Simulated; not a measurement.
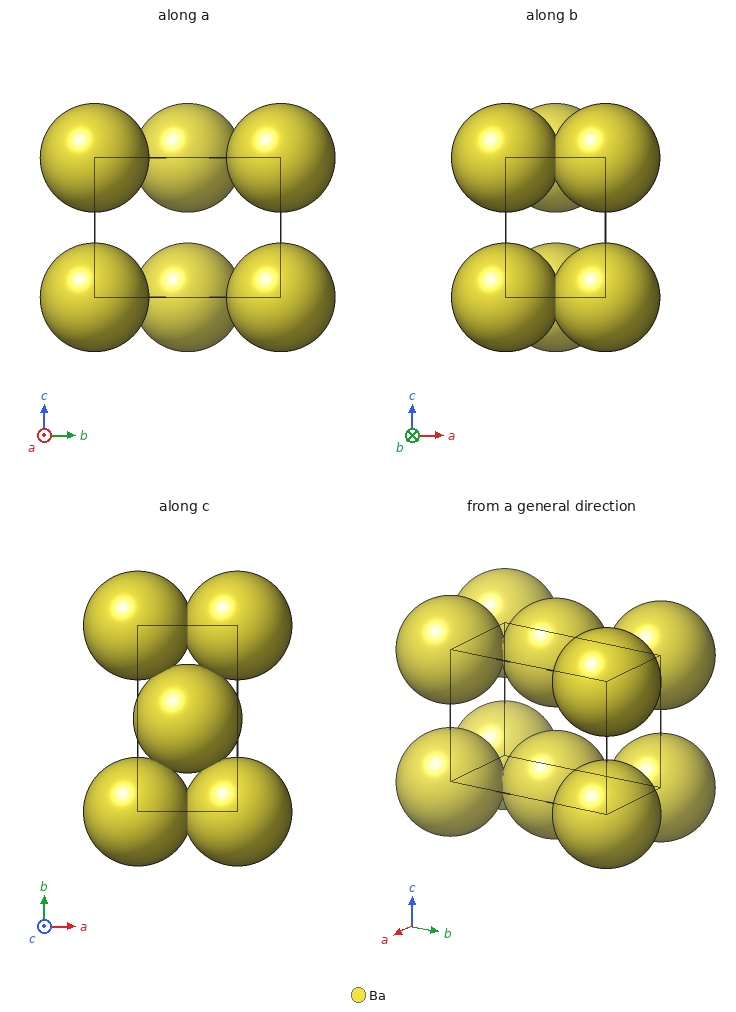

This space-filling model is shown along the a axis, along the b axis, along the c axis and from a general direction. The frame is the conventional unit cell; atoms at its boundary are shown with their periodic copies.

Edges and angles: a = 3.910 Å, b = 7.300 Å, c = 5.472 Å, α = 90.00°, β = 90.00°, γ = 90.00°.

**How many atoms make up the cell?**

2 (barium), counting shared atoms by their share.

**What lattice type does the structure have?**

Base-centred orthorhombic.

**What is the Hermann-Mauguin symbol of the space group?**

Cmmm (No. 65), with Ba on 2a.

The model was built from a structure as deposited in the Crystallography Open Database. The cell was then strained or its atoms displaced on purpose. An electronic-structure calculation with the program was run on it.

Run time: the PBEsol single point behind this needed 19 s on one thread of Arm Neoverse V1, with a peak memory of 0.47 GiB. The host was shared with other jobs. The program was a development build.
